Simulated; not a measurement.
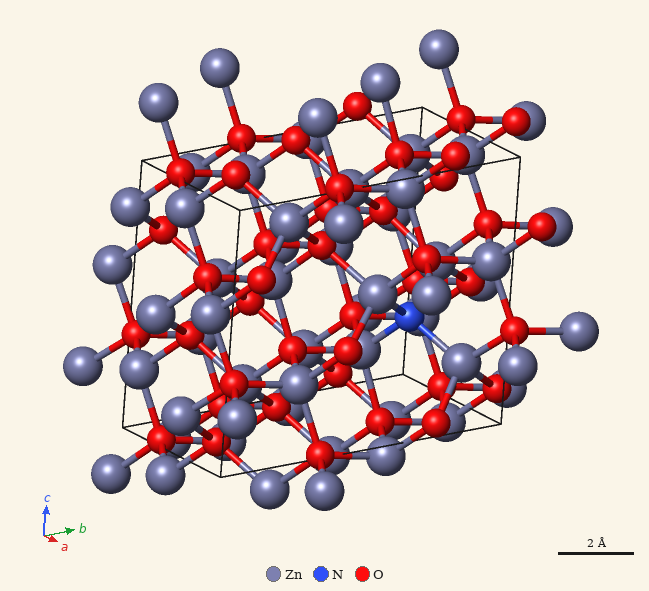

The image is a ball-and-stick drawing of a crystal, viewed slightly off an axis. The wireframe shows the simulation cell. Atoms of adjacent cells appear where they bond to atoms in the box.

- Formula: Zn₁₈NO₁₇.
- It is rhombohedral (trigonal R), space group R3m (No. 160).
- In the cell are 18 Zn, 1 N, 17 O, which makes 1 formula unit.
- Each N has four Zn in a tetrahedral arrangement at about 1.9 Å. About every O there are four Zn in a tetrahedral arrangement at about 2.0 Å.
- The bond counts per atom are Zn 4.
- The bonds build a three-dimensional framework.

It goes back to a structure listed in the Materials Project, repeated into a supercell with a point defect put in. The atoms were relaxed in a fixed cell with DFT PBE, scalar-relativistic, plane waves, PAW.

Timing: the PBE relaxation behind this (36 atoms in its input) took 33 s (wall time) on 4 threads of Intel Xeon 6975P-C (Granite Rapids), with a peak memory of 2 GiB. The host was shared, so the time is rough. The program was a development build.
